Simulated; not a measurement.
This input was run:

```yaml
crystal:
  lattice:
    - [3.288, 0.0, 0.0]
    - [-1.644, 2.8474915276, 0.0]
    - [0.0, 0.0, 12.9]
  atoms:
    - { symbol: Mo, position: [0.6666666667, 0.3333333333, 0.75] }
    - { symbol: Mo, position: [0.3333333333, 0.6666666667, 0.25] }
    - { symbol: Se, position: [0.6666666667, 0.3333333333, 0.375] }
    - { symbol: Se, position: [0.3333333333, 0.6666666667, 0.875] }
    - { symbol: Se, position: [0.6666666667, 0.3333333333, 0.125] }
    - { symbol: Se, position: [0.3333333333, 0.6666666667, 0.625] }
kpoints:
  mp_grid: { grid: [9, 9, 2] }
  band_path:
    path:
      - [0.0, 0.0, 0.0]
      - [0.5, 0.0, 0.0]
      - [0.3333333333, 0.3333333333, 0.0]
      - [0.0, 0.0, 0.0]
      - [0.0, 0.0, 0.5]
      - [0.5, 0.0, 0.5]
      - [0.3333333333, 0.3333333333, 0.5]
      - [0.0, 0.0, 0.5]
    npoints: 8
scf:
  occupations: { method: fermi_dirac, width: 0.05 }
hamiltonian:
  xc: pbesol
  pseudopotentials: { kind: all_electron, lapw: { basis_error: 0.002 } }
output:
  forces: true
  stress: true
  eigenvalues: true
```

System: MoSe₂, space group P6_3/mmc, 6 atoms in the cell.

Level of theory: PBEsol, all-electron LAPW, no spin polarisation, no spin-orbit coupling, 9×9×2 k mesh.

What will the band structure and density of states look like? The path is Γ–M–K–Γ–A–L–H–A.

The material is gapped. The gap along this path is 0.85 eV and indirect, from the valence-band top at Γ to the conduction-band bottom between K and Γ; the smallest direct gap is 1.38 eV, at K. At K the lowest conduction band lies only 0.03 eV higher. The top valence level at Γ is a single band, not degenerate (spin aside). The top valence band spans 1.5 eV and the lowest conduction band 1.6 eV. The direct gaps are 2.67 eV at L, 2.41 eV at Γ and 1.38 eV at K.

The cell's inner coordinates are idealised or old. Spin-orbit coupling is left out, which matters for Mo and Se. LDA, GGA and most meta-GGA functionals understate gaps. The cell is at 3 GPa in this functional.

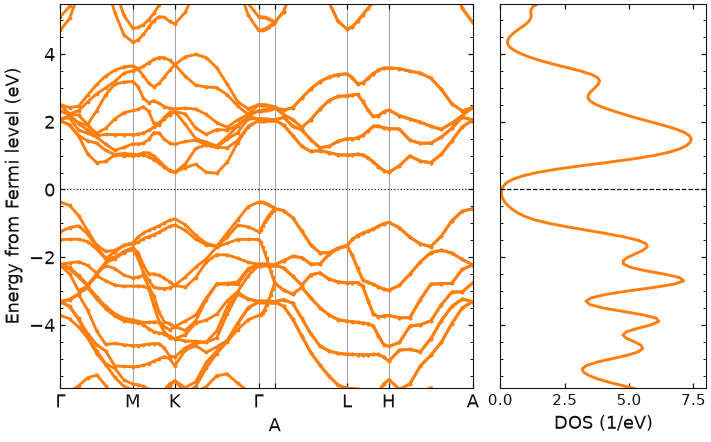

Band structure and density of states. Energies are counted from the Fermi level. The path runs straight from each named point to the next. The DOS curve is built from the levels of the k mesh with Gaussians 0.55 eV wide, which also blur the band edges; ripples of that width can come from the mesh.

Time and hardware: the PBEsol band structure behind this (6 atoms in its input) took 42 s on 4 threads of Arm Neoverse V2, with a peak memory of 0.85 GiB. Launch command: `dft run input.yaml --threads 4 --pin off --max-ram 12288MiB --backend cpu --events-out ev --progress --plain --runs-dir out`. The host was shared, so the time is rough. The program was a development build.
